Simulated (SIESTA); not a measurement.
## A series of single points on PbO

System: PbO (Pbcm, 8 atoms in the cell).
Method: Kohn-Sham DFT of a periodic cell, LDA, PseudoDojo 0.4 standard, converted to PSML, no spin polarisation (SIESTA 5.4.2).

The 7 runs differ only in the geometry, by an even scaling of the cell at fixed fractional positions. The structure derives from an entry of the Crystallography Open Database.

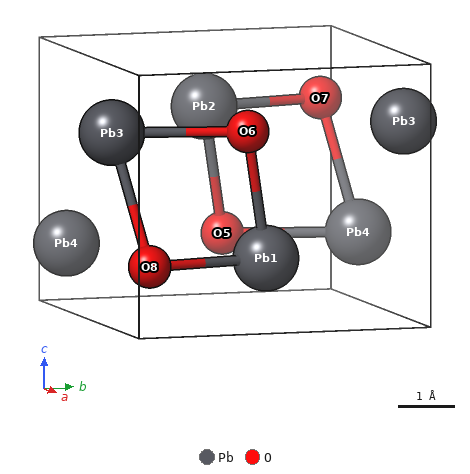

Figure 1. The structure of run 4 (ball-and-stick view of the cell of the calculation, seen slightly off an axis; atoms are numbered from 1 in the order of the input). An atom can appear more than once, as a periodic image.

## Input of run 4
```
SystemName                      PbO
SystemLabel                     PbO
NumberOfSpecies                 2
NumberOfAtoms                   8
%block ChemicalSpeciesLabel
  1  82 Pb
  2   8 O
%endblock ChemicalSpeciesLabel

LatticeConstant                 1.0 Ang
%block LatticeVectors
     5.8760000000     0.0000000000     0.0000000000
     0.0000000000     5.4760000000     0.0000000000
     0.0000000000     0.0000000000     4.7430000000
%endblock LatticeVectors
AtomicCoordinatesFormat         Fractional
%block AtomicCoordinatesAndAtomicSpecies
     0.7690000000     0.5140000000     0.2500000000  1  Pb
     0.2310000000     0.4860000000     0.7500000000  1  Pb
     0.7690000000     0.9860000000     0.7500000000  1  Pb
     0.2310000000     0.0140000000     0.2500000000  1  Pb
     0.1320000000     0.5820000000     0.2500000000  2  O
     0.8680000000     0.4180000000     0.7500000000  2  O
     0.1320000000     0.9180000000     0.7500000000  2  O
     0.8680000000     0.0820000000     0.2500000000  2  O
%endblock AtomicCoordinatesAndAtomicSpecies

%block kgrid.MonkhorstPack
    4   0   0  0.0
    0   4   0  0.0
    0   0   4  0.0
%endblock kgrid.MonkhorstPack
XC.Functional                   LDA
XC.Authors                      PW92
PAO.BasisSize                   DZP
PAO.EnergyShift                 0.003 Ry
Mesh.Cutoff                     800 Ry
OccupationFunction              FD
ElectronicTemperature           0.05 eV
MaxSCFIterations                120
SCF.MustConverge                false
SCF.Mixer.Method                Pulay
SCF.Mixer.Weight                0.25
SCF.Mixer.History               8
SCF.DM.Tolerance                5.0e-05
SCF.H.Tolerance                 1.0e-03 eV
WriteForces                     true
Charge.Mulliken                 end
%block PAO.Basis
  Pb 4
  n=6 0 2
    6.142 0.000
  n=6 1 2
    8.773 0.000
  n=5 2 2
    4.164 0.000
  n=6 2 1
    8.773
%endblock PAO.Basis
```

Command:
```bash
siesta PbO.fdf > PbO.out 2>&1
```

Run 5 differs from it as follows:
```diff
-     5.8760000000     0.0000000000     0.0000000000
-     0.0000000000     5.4760000000     0.0000000000
-     0.0000000000     0.0000000000     4.7430000000
+     5.9149150414     0.0000000000     0.0000000000
+     0.0000000000     5.5122659576     0.0000000000
+     0.0000000000     0.0000000000     4.7744115114
```

## Results, with one run withheld

```tsv
run	volume per atom (Å³)	free energy per atom, from the lowest run given (meV)	pressure (GPa)	gap on the mesh (eV)
1	17.932	7.86	3.95	2.15
2	18.314	1.31	1.61	2.14
3	18.695	0.00	−0.46	2.12
4	19.077	3.37	−2.32	2.10
5	19.458	?	?	?
6	19.840	22.19	−5.45	2.05
7	20.222	36.75	−6.75	2.03
```

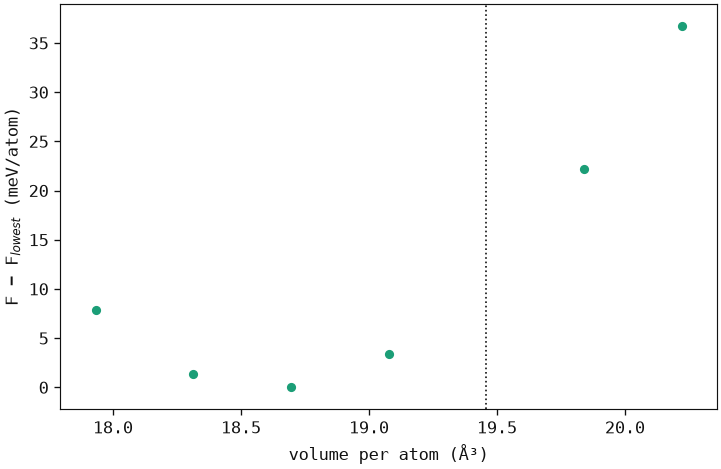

Figure 2. Free energy per atom of the runs given; the dotted line marks run 5.

Estimate the energy of run 5 from the others.

A cubic polynomial in V^(−2/3) (the Birch–Murnaghan form), fitted to the 6 runs given, misses them by at most 0.01 meV per atom. With x = V^(−2/3) − 0.14052 Å⁻², it reads F = 2.1577 − 2398.8 x + 6.2506e+05 x² + 1.4752e+06 x³ (meV per atom). At run 5 it gives 10.91 meV per atom, and the run itself gives 10.91. The slope of the fit gives a pressure −dF/dV of −3.98 GPa there, and the run prints −3.98 GPa. The fit has its minimum at 18.604 Å³ per atom, where V d²F/dV² gives 98.4 GPa. Cell shape and fractional positions are held, so this is the stiffness under even scaling; the relaxed bulk modulus wasn't computed and can be far lower in a crystal of layers, chains or molecules like this one. The gap on the mesh goes, without turning, from 2.15 eV in run 1 to 2.03 eV in run 7; run 5 has 2.08 eV. These are gaps of this functional on this mesh, which can miss the band edges; they aren't the measured gap.

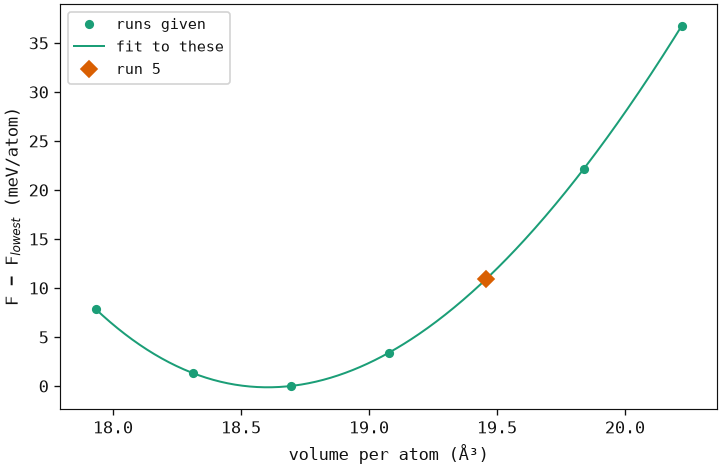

Figure 3. The fit and the withheld run.

## Some lines of the output (run 5)
```
[...]
outcell: Cell volume (Ang**3)        :    155.6677
stepf: Fermi-Dirac step function
siesta: Etot    =     -9423.990024
siesta: FreeEng =     -9423.990024
        iscf     Eharris(eV)        E_KS(eV)     FreeEng(eV)     dDmax    Ef(eV) dHmax(eV)
siesta: E_KS(eV) =            -9441.7597
siesta: E_KS - E_eggbox =     -9441.7597
siesta: Etot    =     -9441.759680
siesta: FreeEng =     -9441.759680
siesta:         Fermi =      -5.254004
siesta: Cell volume =        155.667705 Ang**3
    Orbital volume contribution        =           7.208758 eV
```

Notes: Points of doubt noted for this run: mulliken charges mean little with such far-reaching orbitals. Spin–orbit coupling is left out, which matters for Pb. With a small basis of atomic orbitals these values can differ much from converged plane-wave results.

Cost: 7 timed runs behind this (LDA single point; inputs of 8 atoms) needed 3 to 3.4 min of wall time each (median 3.2 min), on one thread of Arm Neoverse V2. Launch command of the longest: `siesta < PbO.fdf > PbO.out 2>&1`. The hosts were shared, so the times are rough.
